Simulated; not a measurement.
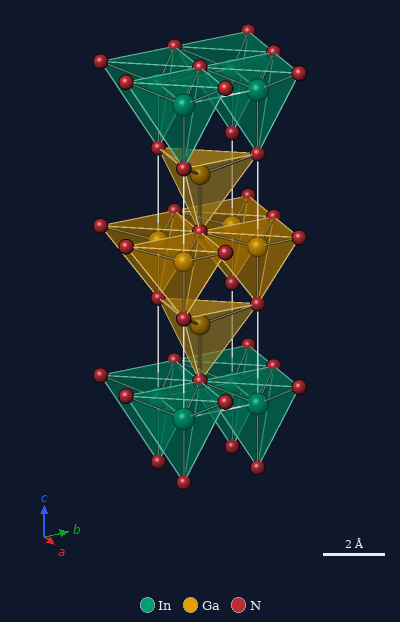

Fig. 1: The structure as given in the input (polyhedral view of the cell of the calculation, set on other vectors, seen slightly off an axis; polyhedra are completed across the faces of the cell). An atom can appear more than once, as a periodic image.

# Run report: InGa3N4, single-point calculation

The run: single-point calculation of InGa3N4 (8 atoms in the cell). Method and program: DFT PBEsol, scalar-relativistic, plane waves, PAW, no spin polarisation.

The structure derives from a Materials Project entry. It belongs to a series of runs on one base structure; here: strain -0.1000 x Voigt [0, 0, 0, 0, 0, 1], atoms carried along. Figures and captions count atoms from 1; the log counts them from 0 in places.

The program's output
```
Engine: dft, x86_64-unknown-linux-gnu
Pseudopotentials: kind: paw
Pseudopotential: In, paw, valence charge 13, recommended cutoff 420 eV (normal), In.paw
Pseudopotential: Ga, paw, valence charge 13, recommended cutoff 420 eV (normal), Ga.paw
Pseudopotential: N, paw, valence charge 5, recommended cutoff 420 eV (normal), N.paw
Functional definition: PBEsol
  exchange = pbesol_x
  correlation = pbesol_c
Crystal: 8 atoms, lattice volume = 98.598 Å³
Basis set: ecut = 420 eV, 1943 PW (Γ), exchange–correlation on 48×48×144 points (8 copies of the dense FFT grid, shifted against one another)
Bands: 44, of which v1, the nominal top of the filled ones, is band 36 counted from 1 (35 counted from 0)
Symmetry: 1 space group operations
Space group: P1 (ITA 1), of the structure as read, at distance tolerance 4.6e-5 Å
k-points: 292 of 576 (time reversal used)
Non-local potential: In, projectors of the file, l = 0: 2, l = 1: 2, l = 2: 2, l = 3: 2
Non-local potential: Ga, projectors of the file, l = 0: 2, l = 1: 2, l = 2: 3, l = 3: 1
Non-local potential: N, projectors of the file, l = 0: 2, l = 1: 2, l = 2: 1
PAW form: soft (Blöchl's): semilocal exchange-correlation on the pseudo side does not see the compensation charge
PAW frozen core: In, regenerated for the run's functional, and the local potential with it (the file was generated under x = pbe(κ = 0.804, μ = 0.2195149727645171), c = pbe(β = 0.06672455060314922))
PAW frozen core: Ga, regenerated for the run's functional, and the local potential with it (the file was generated under x = pbe(κ = 0.804, μ = 0.2195149727645171), c = pbe(β = 0.06672455060314922))
PAW frozen core: N, regenerated for the run's functional, and the local potential with it (the file was generated under x = pbe(κ = 0.804, μ = 0.2195149727645171), c = pbe(β = 0.06672455060314922))
PAW one-centre angular grid: In, 590 points (default); XC on 64 Gauss nodes
PAW one-centre angular grid: Ga, 590 points (default); XC on 64 Gauss nodes
PAW one-centre angular grid: N, 110 points (default); XC on 64 Gauss nodes
Initial density: superposition of atomic densities (neutral atoms: chi_scale 0, normalization atom), corrected by the library's trained network
Initial wavefunctions: pseudopotential atomic-orbital guess
Functional: x = pbesol(κ = 0.804, μ = 0.12345679012345678), c = pbesol(β = 0.046)
SCF iter   1: F=—  HF=-18271.597289 eV  |F-HF|=—  |Δ(HF+E_count)|=         —  Δρ=1.30e-2  dr2=1.69e-1  ethr=1.77e-3  ⟨swp⟩=6.4  Hψ=49216  notcnv=0  defer=26
preconditioner: auto → Resta (q_TF=auto, 2.589 Å⁻¹)  ε∞=5.0  [insulator: Δε(μ)=0.328 eV  Ē_g=15.928 eV  σ=0.050 eV  W_gap=1.00  n_scr=34 (ndim 8)  ℏωp=31.7 eV  f_vac=0.008  D(μ)=0.00/eV (n_scr^D=0)  ε∞_Penn≈5.0]
SCF iter   2: F=—  HF=-18271.557218 eV  |F-HF|=—  |Δ(HF+E_count)|=   4.01e-2  Δρ=4.85e-3  dr2=2.79e-2  ethr=2.35e-4  ⟨swp⟩=2.2  Hψ=17808  notcnv=0  defer=1017
SCF iter   3: F=—  HF=-18271.550463 eV  |F-HF|=—  |Δ(HF+E_count)|=   6.76e-3  Δρ=1.01e-3  dr2=8.70e-4  ethr=3.87e-5  ⟨swp⟩=2.0  Hψ=16627  notcnv=0  defer=1017
SCF iter   4: F=—  HF=-18271.550268 eV  |F-HF|=—  |Δ(HF+E_count)|=   1.94e-4  Δρ=4.36e-4  dr2=2.55e-4  ethr=1.21e-6  ⟨swp⟩=2.0  Hψ=18536  notcnv=0  defer=1017
SCF iter   5: F=—  HF=-18271.550212 eV  |F-HF|=—  |Δ(HF+E_count)|=   5.64e-5  Δρ=1.24e-4  dr2=3.12e-5  ethr=3.54e-7  ⟨swp⟩=2.1  Hψ=20952  notcnv=0  defer=1017
SCF iter   6: F=—  HF=-18271.550219 eV  |F-HF|=—  |Δ(HF+E_count)|=   6.44e-6  Δρ=3.00e-5  dr2=1.40e-6  ethr=4.34e-8  ⟨swp⟩=3.0  Hψ=23211  notcnv=0  defer=1017
SCF iter   7: F=-18271.550218 eV  HF=-18271.550218 eV  |F-HF|=4.34e-8  |Δ(HF+E_count)|=   1.25e-7  Δρ=6.83e-6  dr2=6.28e-8  ethr=1.39e-10  ⟨swp⟩=12.1  Hψ=99266  notcnv=0
SCF 1 converged in 7 iterations: F = -18271.550218 eV  dr2 = 6.28e-8
  greatest PAW one-centre occupation: 0.995 electrons in one spin orbital (limit 2), on the Ga atom at site 2 (counted from 0), in its partial waves of l = 2
```

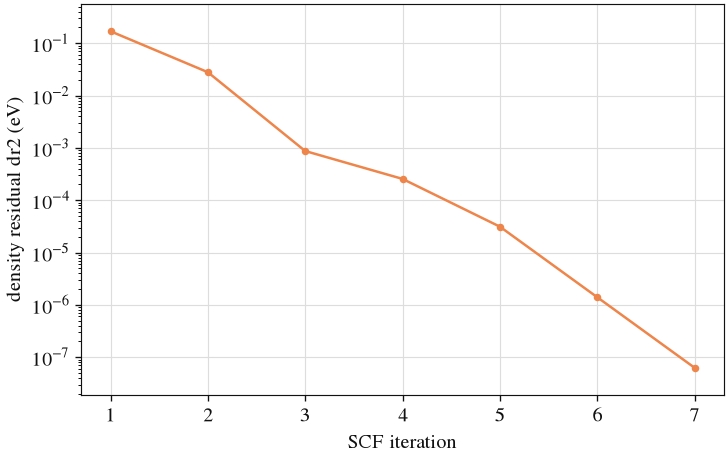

Fig. 2: Convergence of the self-consistent field: density residual dr2 against the SCF iteration. The residual falls at every step.

```
SCF converged after 7 iterations
Free energy (F): -18271.550218 eV
Harris-Foulkes:  -18271.550218 eV  (|F-HF|=4.34e-8)
Internal energy: -18271.550218 eV  (E = F + TS)
E sigma→0 (E₀):  -18271.550218 eV
Fermi energy:    10.374177 eV
--- Per-component energies (eV) ---
  E_band       = -20.344926
  E_kinetic    = 1113.972356
  E_local      = -7224.918298  (includes V_loc(G=0)·N_el)
  E_nonlocal   = 1843.319414
  E_hartree    = 3231.131676
  E_xc         = -654.888167
  E_vxc        = -576.140897  (∫ρ·V_xc dr)
  E_paw        = -10437.912799  (= ΣΔE_a)
  E_vpaw       = -1638.838650  (= ΣTr[D̂ρ^β])
  E_aug_tail   = 0.000075  (compensation charges beyond the density's cutoff)
  E_ewald      = -6145.191705
  E_core_change = 2.937231  (= ΣΔE_core)
  E_smearing   = -0.000000  (= −TS)
  E_closure    = 0.000000  (closes the sum)
  Σ components = -18271.550218   (vs F -18271.550218, Δ=0.00e0)
--- Forces (eV/Å), atoms counted from 1 ---
  atom   1  In    -1.33020798    -0.12731673    -0.17966072
  atom   2  Ga     0.58663836     0.14557328    -0.11600565
  atom   3  Ga     0.58018881     0.14804250    -0.11973858
  atom   4  Ga    -0.58616321    -0.14525802    -0.11673534
  atom   5  N      1.42496562     0.12726926     0.18541547
  atom   6  N      0.74387257     0.14462386     0.11544111
  atom   7  N     -0.74207478    -0.14391583     0.11718135
  atom   8  N     -0.67722362    -0.14902103     0.11412045
  max |Σ_I F_I| component: 1.81e-5 eV/Å
--- Stress (GPa, compression-positive) ---
        2.131717      13.130557       1.068666
       13.130557       2.002731       0.049559
        1.068667       0.049559       0.349165
  P = ⅓ Tr σ = 1.4945 GPa (14.945 kbar)
--- Band table (eV; the first three rows and the last of 292) ---
  k-point 0: bands = ["-6.0806", "-5.6577", "-5.5265", "-5.3290", "-4.0432", "-4.0044", "-3.9509", "-3.9192", "-3.8925", "-3.7862", "-3.7785", "-3.7736", "-3.7551", "-3.7182", "-3.6332", "-3.6298", "-3.6107", "-3.4949", "-3.4832", "-3.4569", "-3.3974", "-3.1533", "-3.1469", "-2.0807", "2.7356", "5.6494", "5.8540", "8.2577", "8.6679", "8.7292", "9.0166", "9.1251", "9.4183", "9.4946", "9.7314", "10.1633", "10.5823", "12.9039", "13.1522", "13.3169", "16.5586", "17.9931", "18.3351", "18.5241"]
  k-point 1: bands = ["-6.0583", "-5.7145", "-5.5010", "-5.3255", "-4.0432", "-4.0045", "-3.9471", "-3.9163", "-3.8878", "-3.7900", "-3.7756", "-3.7739", "-3.7567", "-3.7298", "-3.6668", "-3.6335", "-3.6298", "-3.5866", "-3.4940", "-3.4675", "-3.1814", "-3.1506", "-3.0641", "-2.2404", "3.0088", "4.6783", "6.8473", "8.2697", "8.6580", "8.6830", "8.9242", "9.0695", "9.0824", "9.4669", "9.7154", "10.1560", "11.0833", "12.6290", "13.0935", "13.4344", "16.6432", "18.1185", "18.3685", "18.4960"]
  k-point 2: bands = ["-6.0303", "-5.7672", "-5.4852", "-5.3220", "-4.0433", "-4.0045", "-3.9435", "-3.9127", "-3.8743", "-3.8015", "-3.7863", "-3.7740", "-3.7671", "-3.7475", "-3.6985", "-3.6339", "-3.6299", "-3.5930", "-3.4939", "-3.4675", "-3.1672", "-3.1503", "-2.7517", "-2.5285", "3.6746", "3.7666", "7.8142", "7.9761", "8.3261", "8.6330", "8.7167", "9.0309", "9.1087", "9.5038", "9.7050", "10.1477", "11.6102", "12.2193", "13.0808", "13.4888", "16.7288", "18.2131", "18.4639", "18.6037"]
  k-point 291: bands = ["-5.5186", "-5.4069", "-5.3229", "-5.1933", "-3.9678", "-3.9177", "-3.8933", "-3.8183", "-3.7879", "-3.7582", "-3.7319", "-3.7014", "-3.6791", "-3.5976", "-3.5803", "-3.5092", "-3.4566", "-3.3815", "-3.3295", "-3.0602", "-2.6213", "-2.2595", "-2.0516", "-1.4199", "2.7348", "3.0338", "3.8216", "4.2739", "6.1267", "6.2399", "7.4878", "7.8255", "7.9672", "8.0463", "8.6975", "9.2850", "13.3578", "13.5350", "14.8934", "15.2506", "16.2860", "16.5735", "16.9386", "17.6109"]
```

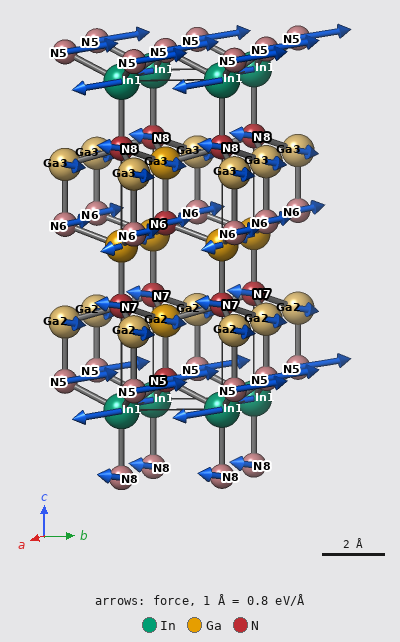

Fig. 3: Forces on the atoms as blue arrows (ball-and-stick view of the cell of the calculation, set on other vectors, seen slightly off an axis; neighbours outside the cell are drawn fainter; atoms are numbered from 1 in the order of the input). The largest act on N5 (1.44 eV/Å); In1 (1.35 eV/Å); N6, N7 (0.77 eV/Å); N8 (0.70 eV/Å), among others. The geometry is not a stationary point of this energy.

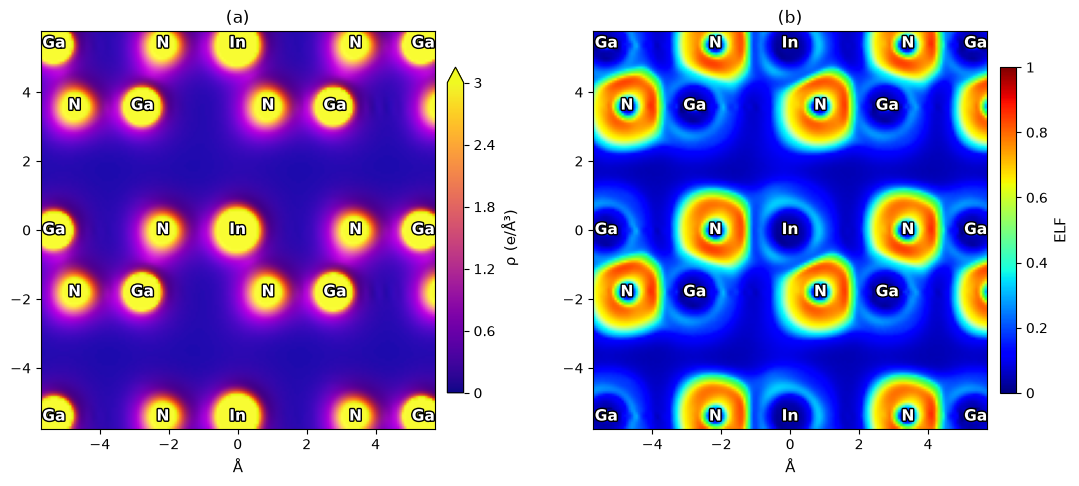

Fig. 4: (a) valence charge density (pseudo); (b) electron localisation function on the (110) plane of the conventional cell. The section cuts through In, Ga and N sites. Ga–N (1.91 Å): the density is about 0.81 e/Å³ at the midpoint; the ELF is about 0.50 at the midpoint. In–N (2.01 Å): ρ at the midpoint is about 0.79 e/Å³; the ELF is about 0.25 at the midpoint. Ga–N (1.95 Å): the density is about 0.78 e/Å³ at the midpoint; the ELF is about 0.50 at the midpoint. In–N (2.17 Å): the density is about 0.57 e/Å³ at the midpoint; the ELF is about 0.25 at the midpoint. Away from the nuclei the density in this plane falls to 0.03 e/Å³ at its lowest. In a PAW calculation such maps are meaningful between the atoms, not at the nuclei.

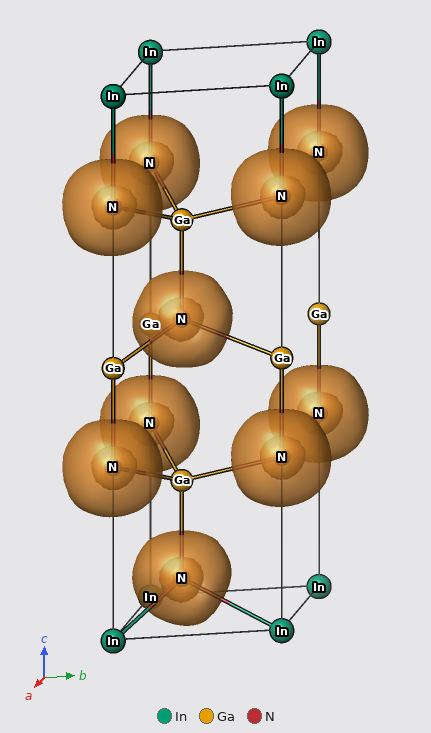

Fig. 5: Isosurface of the ELF at 0.65 (orange), seen slightly off an axis. Only the valence region is drawn (cores and ρ < 0.01 e/Å³ removed). Sticks mark near contacts. The outline is the cell set on symmetry axes. Along the contacts the grid gives the following. Ga–N (1.91 Å): the ELF is about 0.50 at the midpoint. In–N (2.01 Å): the ELF is about 0.25 at the midpoint.

The run was set up as follows.

The input
```yaml
crystal:
  lattice:
    - [3.2639862969, -0.1631993148, 0.0]
    - [-1.773327901, 2.9082947081, 0.0]
    - [0.0, 0.0, 10.713444289]
  atoms:
    - { symbol: In, position: [0.0, 0.0, 0.9978595316] }
    - { symbol: Ga, position: [0.6666666667, 0.3333333333, 0.2593647528] }
    - { symbol: Ga, position: [0.6666666667, 0.3333333333, 0.7380161631] }
    - { symbol: Ga, position: [0.0, 0.0, 0.4985515031] }
    - { symbol: "N", position: [0.6666666667, 0.3333333333, 0.0798371278] }
    - { symbol: "N", position: [0.6666666667, 0.3333333333, 0.5561001561] }
    - { symbol: "N", position: [0.0, 0.0, 0.3167078635] }
    - { symbol: "N", position: [0.0, 0.0, 0.795363902] }
basis:
  ecutwfc: 420
kpoints:
  mp_grid: { grid: [12, 12, 4] }
hamiltonian:
  xc: pbesol
scf:
  occupations: { method: gaussian, width: 0.05 }
output:
  forces: true
  stress: true
  eigenvalues: true
  write_density: true
  write_potential: true
  elf: true
  volumetric_format: npy
```

Run as:
```bash
dft run input.yaml --threads 2 --pin off --max-ram 5120MiB --backend cpu --events-out ev --progress --plain --runs-dir out
```

Summary

- outcome: converged
- space group (tolerance 0.01 Å): P1 (1)
- electrons treated: 72
- free energy: −18271.5502 eV
- Fermi energy: 10.374 eV
- gap on the k-point mesh: 0.42 eV
- pressure: 1.49 GPa
- largest force (length of the vector): 1.443 eV/Å
- hardware: 2 threads of AMD EPYC (Zen 5), 32 GiB of memory available, shared host
- wall time: 22 s (CPU time 43 s)
- peak memory: 1.1 GiB
